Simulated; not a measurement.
# Energy of Ga2AsP along a strain of the cell

System: Ga2AsP (R3m, 4 atoms in the cell).
Method: DFT PBEsol, scalar-relativistic, plane waves, PAW, no spin polarisation.

The 5 runs differ only in the geometry, by a strain of the cell at fixed fractional positions. Against run 3, the strain is εzz = η. The structure derives from a Materials Project entry.

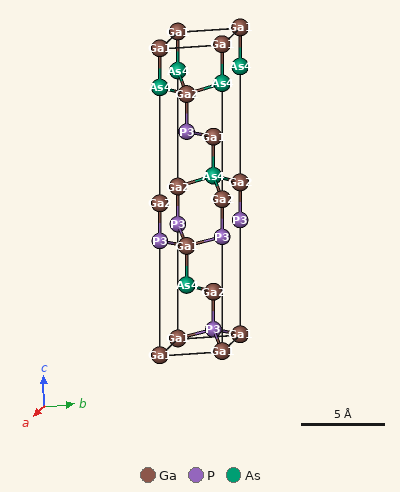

Figure 1. The structure of run 3 (ball-and-stick view of the cell 3 times as large as that of the calculation, set on its symmetry axes, seen slightly off an axis; atoms are numbered from 1 in the order of the input). An atom can appear more than once, as a periodic image.

## Input of run 3
```yaml
crystal:
  lattice:
    - [1.9316636147, 1.1152465079, 6.4086276822]
    - [-1.9316636147, 1.1152465079, 6.4086276822]
    - [0.0, -2.2304930159, 6.4086276822]
  atoms:
    - { symbol: Ga, position: [0.997503383, 0.997503383, 0.997503383] }
    - { symbol: Ga, position: [0.5025786384, 0.5025786384, 0.5025786384] }
    - { symbol: P, position: [0.6251109481, 0.6251109481, 0.6251109481] }
    - { symbol: As, position: [0.1248070204, 0.1248070204, 0.1248070204] }
basis:
  ecutwfc: 420
kpoints:
  mp_grid: { grid: [12, 12, 12] }
hamiltonian:
  xc: pbesol
scf:
  occupations: { method: gaussian, width: 0.05 }
output:
  forces: true
  stress: true
  eigenvalues: true
```

Command:
```bash
dft run input.yaml --threads 2 --pin off --max-ram 5120MiB --backend cpu --events-out ev --progress --plain --runs-dir out
```

Lattice vectors (Å) and fractional positions of run 3:
```
   1.931664    1.115247    6.408628
  -1.931664    1.115247    6.408628
   0.000000   -2.230493    6.408628
Ga  0.997503  0.997503  0.997503
Ga  0.502579  0.502579  0.502579
P   0.625111  0.625111  0.625111
As  0.124807  0.124807  0.124807
```

Run 4 differs from it as follows:
```diff
-    - [1.9316636147, 1.1152465079, 6.4086276822]
-    - [-1.9316636147, 1.1152465079, 6.4086276822]
-    - [0.0, -2.2304930159, 6.4086276822]
+    - [1.9316636147, 1.1152465079, 6.5047570974]
+    - [-1.9316636147, 1.1152465079, 6.5047570974]
+    - [0.0, -2.2304930159, 6.5047570974]
```

## Results, with one run withheld

```csv
run,strain parameter η (%),"free energy per atom, from the lowest run given (meV)",pressure (GPa),gap on the mesh (eV)
1,−3.0000,15.35,5.39,1.18
2,−1.5000,4.39,3.86,1.20
3,0.0000,0.00,2.52,1.11
4,1.5000,?,?,?
5,3.0000,7.52,0.30,0.86
```

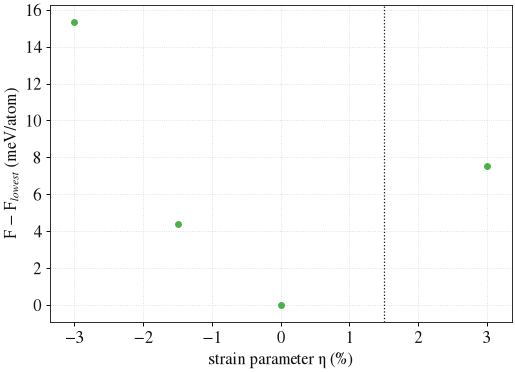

Figure 2. Free energy per atom of the runs given; the dotted line marks run 4.

What should run 4 give?

A quadratic polynomial in the coordinate, fitted to the 4 runs given, misses them by at most 0.25 meV per atom. With x = η + 0.3750, it reads F = 0.47672 − 2.2502 x + 1.2878 x² (meV per atom). At run 4 it gives 0.79 meV per atom, and the run itself gives 1.31. The fit has its minimum at η = 0.4987 %. The fit misses that run by 0.52 meV per atom. The gap on the mesh lies between 0.86 eV (run 5) and 1.20 eV (run 2); run 4 has 1.01 eV. These are gaps of this functional on this mesh, which can miss the band edges; they aren't the measured gap.

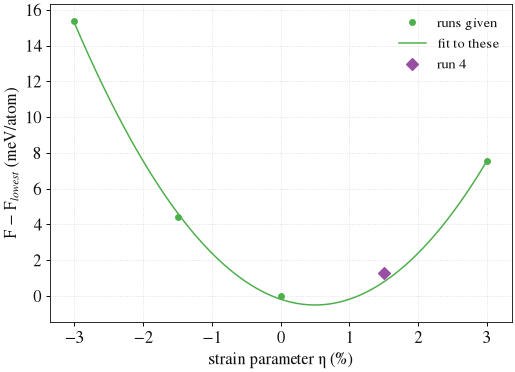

Figure 3. The fit and the withheld run.

## Output, shortened to warnings, some set-up lines, iterations and results (run 4)
```
Basis set: ecut = 420 eV, 1671 PW (Γ), FFT grids on a1−a3, a2−a3, a3, exchange–correlation on 54×54×96 points (8 copies of the dense FFT grid, shifted against one another)
Symmetry: 6 space group operations
k-points: 189 of 1728 (time reversal used)
Initial density: superposition of atomic densities (neutral atoms: chi_scale 0, normalization atom), corrected by the library's trained network
[...]
SCF iter   1: F=—  HF=-13040.857091 eV  |F-HF|=—  |Δ(HF+E_count)|=         —  Δρ=4.07e-3  dr2=2.42e-2  ethr=1.77e-3  ⟨swp⟩=6.6  Hψ=23550  notcnv=0
SCF iter   2: F=—  HF=-13040.848132 eV  |F-HF|=—  |Δ(HF+E_count)|=   8.96e-3  Δρ=2.04e-3  dr2=4.93e-3  ethr=5.27e-5  ⟨swp⟩=2.0  Hψ=8256  notcnv=0  defer=24
SCF iter   3: F=—  HF=-13040.847409 eV  |F-HF|=—  |Δ(HF+E_count)|=   7.23e-4  Δρ=7.55e-4  dr2=5.13e-4  ethr=1.07e-5  ⟨swp⟩=2.0  Hψ=8465  notcnv=0
SCF iter   4: F=—  HF=-13040.847238 eV  |F-HF|=—  |Δ(HF+E_count)|=   1.70e-4  Δρ=3.22e-4  dr2=1.52e-4  ethr=1.11e-6  ⟨swp⟩=2.0  Hψ=8505  notcnv=0
SCF iter   5: F=—  HF=-13040.847269 eV  |F-HF|=—  |Δ(HF+E_count)|=   3.08e-5  Δρ=1.12e-4  dr2=1.57e-5  ethr=3.30e-7  ⟨swp⟩=2.0  Hψ=8371  notcnv=0
SCF iter   6: F=—  HF=-13040.847284 eV  |F-HF|=—  |Δ(HF+E_count)|=   1.53e-5  Δρ=2.32e-5  dr2=4.73e-7  ethr=3.42e-8  ⟨swp⟩=3.0  Hψ=10536  notcnv=0
SCF iter   7: F=-13040.847285 eV  HF=-13040.847285 eV  |F-HF|=6.60e-8  |Δ(HF+E_count)|=   7.15e-7  Δρ=6.81e-6  dr2=4.61e-8  ethr=2.17e-10  ⟨swp⟩=7.3  Hψ=27549  notcnv=0
SCF 1 converged in 7 iterations: F = -13040.847285 eV  dr2 = 4.61e-8
SCF converged after 7 iterations
Free energy (F): -13040.847285 eV
Harris-Foulkes:  -13040.847285 eV  (|F-HF|=6.60e-8)
Internal energy: -13040.847285 eV  (E = F + TS)
E sigma→0 (E₀):  -13040.847285 eV
Fermi energy:    8.440590 eV
--- Per-component energies (eV) ---
  E_band       = -369.150817
  E_kinetic    = 406.517031
  E_local      = -6360.643052  (includes V_loc(G=0)·N_el)
  E_nonlocal   = 217.693297
  E_hartree    = 3111.753545
  E_xc         = -277.471692
  E_vxc        = -257.172876  (∫ρ·V_xc dr)
  E_paw        = -6246.163903  (= ΣΔE_a)
  E_vpaw       = -599.040989  (= ΣTr[D̂ρ^β])
  E_aug_tail   = -0.000237  (compensation charges beyond the density's cutoff)
  E_ewald      = -3895.270755
  E_core_change = 2.738480  (= ΣΔE_core)
  E_smearing   = -0.000000  (= −TS)
  E_closure    = -0.000000  (closes the sum)
  Σ components = -13040.847285   (vs F -13040.847285, Δ=0.00e0)
--- Forces (eV/Å), atoms counted from 1 ---
  atom   1  Ga     0.00000000    -0.00000000     0.22049933
  atom   2  Ga     0.00000000    -0.00000000     0.27846839
  atom   3  P     -0.00000000     0.00000000    -0.23514551
  atom   4  As     0.00000000     0.00000000    -0.26382243
  max |Σ_I F_I| component: 2.14e-7 eV/Å
--- Stress (GPa, compression-positive) ---
        3.005371       0.000000       0.000000
        0.000000       3.005371       0.000000
        0.000000       0.000000      -2.003565
  P = ⅓ Tr σ = 1.3357 GPa (13.357 kbar)
```

Cost: 5 timed runs behind this (PBEsol single point; inputs of 4 atoms) took 9.7 to 11 s of wall time each (median 10 s), on 2 threads of Intel Xeon 6975P-C (Granite Rapids). The hosts were shared, and the program was a development build.
